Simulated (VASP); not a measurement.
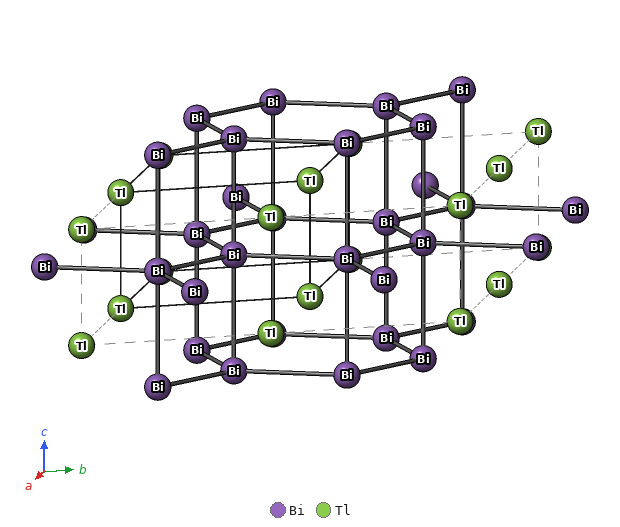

TlBi2 (space group P6/mmm, No. 191): the end point of a relaxation with VASP Kohn-Sham DFT of a periodic cell, revPBE, VASP PAW PBE potentials, recommended (VASP 6.6.1).

Bonds are taken as Bi–Bi below 3.9 Å; Tl is left out of the net, as the electropositive filling of the structure; no other contact counts. The graph is simplified in the usual way: terminal and isolated atoms are pruned, two-connected atoms become edges.

**What kind of net remains, and which atoms are its nodes?**

A uninodal 5-connected, three-periodic net: Bi is a 5-connected node.

**Which named net is it?**

It is the bnn net, known from eclipsed honeycomb layers linked along c.

**Is the net interpenetrated?**

It is a single net, without interpenetration.

**How many nodes does the smallest cycle have?**

Four.

**Give the point symbol of each node (shortest cycle at each angle).**

Bi: 4⁶·6⁴.

Time and hardware: the revPBE cell relaxation behind this (3 atoms in its input) took 5.8 min (wall time) on one MPI rank of Intel Xeon Platinum 8488C (Sapphire Rapids). The command was `mpirun -np 1 vasp_std > vasp.out`. The host was shared with other jobs, which can slow a run.
